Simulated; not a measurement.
Input of the run:

```
crystal:
  lattice:
    - [5.3966575686, 0.0, 0.0]
    - [0.0, 3.4808800611, 0.0]
    - [0.0, 0.0, 5.8460821497]
  atoms:
    - { symbol: Ni, position: [0.9942832199, 0.75, 0.1901826743] }
    - { symbol: Ni, position: [0.0057167801, 0.25, 0.8098173257] }
    - { symbol: Ni, position: [0.5057167801, 0.25, 0.6901826743] }
    - { symbol: Ni, position: [0.4942832199, 0.75, 0.3098173257] }
    - { symbol: Ge, position: [0.8103268977, 0.75, 0.5874320966] }
    - { symbol: Ge, position: [0.1896731023, 0.25, 0.4125679034] }
    - { symbol: Ge, position: [0.6896731023, 0.25, 0.0874320966] }
    - { symbol: Ge, position: [0.3103268977, 0.75, 0.9125679034] }
basis:
  ecutwfc: 420
kpoints:
  mp_grid: { grid: [8, 10, 6] }
  band_path:
    path:
      - [[0.0, 0.0, 0.0], [0.5, 0.0, 0.0], [0.5, 0.5, 0.0], [0.0, 0.5, 0.0], [0.0, 0.0, 0.0], [0.0, 0.0, 0.5], [0.5, 0.0, 0.5], [0.5, 0.5, 0.5], [0.0, 0.5, 0.5], [0.0, 0.0, 0.5]]
      - [[0.5, 0.0, 0.0], [0.5, 0.0, 0.5]]
      - [[0.0, 0.5, 0.0], [0.0, 0.5, 0.5]]
      - [[0.5, 0.5, 0.0], [0.5, 0.5, 0.5]]
    npoints: 14
hamiltonian:
  xc: pbe
scf:
  occupations: { method: gaussian, width: 0.1 }
  n_extra_bands: 20
output:
  forces: true
  stress: true
  eigenvalues: true
  populations: true
  dos: { projected: true, de: 0.02, nscf_kmesh: { grid: [12, 15, 9] } }
  bader: true
  write_density: true
  write_potential: true
  elf: true
  volumetric_format: npy
```

Launched with:
```bash
dft run input.yaml --threads 2 --pin off --max-ram 5120MiB --backend cpu --events-out ev --progress --plain --runs-dir out
```

What will the band structure look like? The path is Γ–X–S–Y–Γ–Z–U–R–T–Z|X–U|Y–T|S–R.

A metal: 4 bands cross the Fermi level along this path. Bands cross the Fermi level on Γ–X, X–S, S–Y, Y–Γ, Γ–Z, Z–U, U–R and Y–T, and not on R–T, T–Z, X–U and S–R. At X the nearest levels lie 1.53 eV below and 0.70 eV above the Fermi level.

The run has no spin polarisation, so a magnetic state may lie lower.

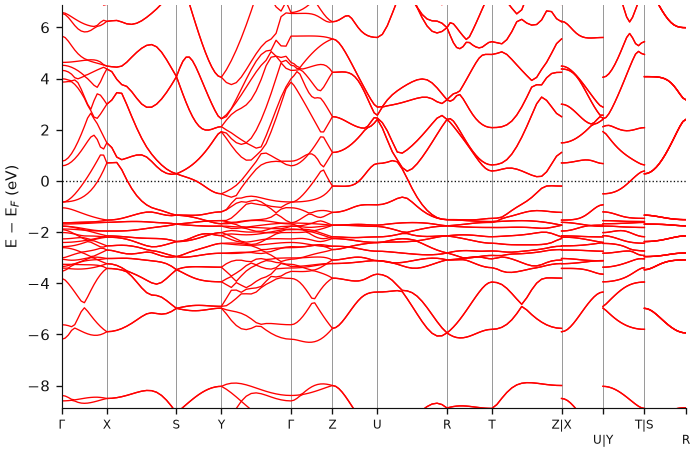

Band structure. Energies are counted from the Fermi level.

Cost: the PBE single point behind this (8 atoms in its input) took 3.8 min of wall time on 2 threads of Intel Xeon at 2.7 GHz, with a peak memory of 1.6 GiB. The host was shared with other jobs. The program was a development build.
